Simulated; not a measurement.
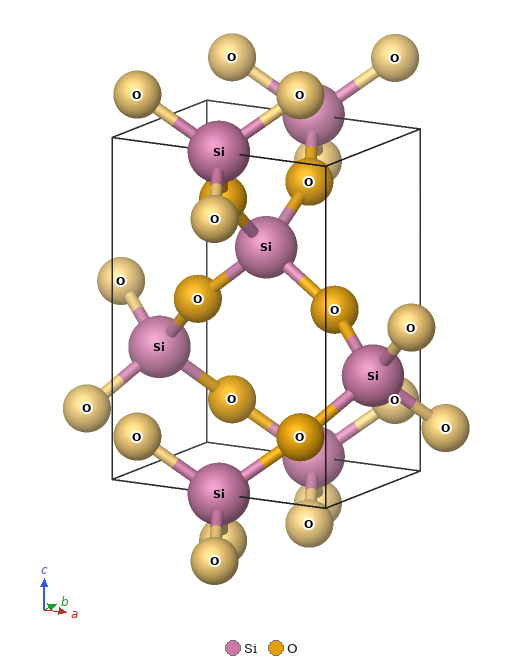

The figure gives a ball-and-stick picture of the atoms, viewed slightly off an axis. One conventional unit cell is framed, with atoms on its boundary repeated. Periodic images bonded to atoms of the box are shown as well, in fainter colours.

SiO₂, space group P6_422 (No. 181), a = 5.15 Å, b = 5.15 Å, c = 5.62 Å, α = 90.00°, β = 90.00°, γ = 120.00°.

Computed with DFT LDA, scalar-relativistic, plane waves, PAW. Settings: plane waves to 420 eV, k-grid 6×6×4, Gaussian smearing of 0.02 eV, no spin polarisation.

Q: What is the band gap, if any?

A: An insulator at this level, with a gap of 5.24 eV on the k-mesh (the true edges may lie between mesh points, so the gap can be somewhat smaller).

The model was built from a structure listed in the Materials Project. It was relaxed at fixed volume with DFT LDA, scalar-relativistic, plane waves, PAW.

At this level of theory the run's own cell isn't at rest (stretched, at -8 GPa), so its distances can differ from those at equilibrium, the more so the softer the solid.

Run time: the LDA fixed-volume relaxation behind this (9 atoms in its input) took 33 s of wall time on 2 threads of Intel Xeon at 2.5 GHz (Skylake/Cascade Lake), with a peak memory of 0.4 GiB. The host was shared, so the time is rough. The program was a development build.
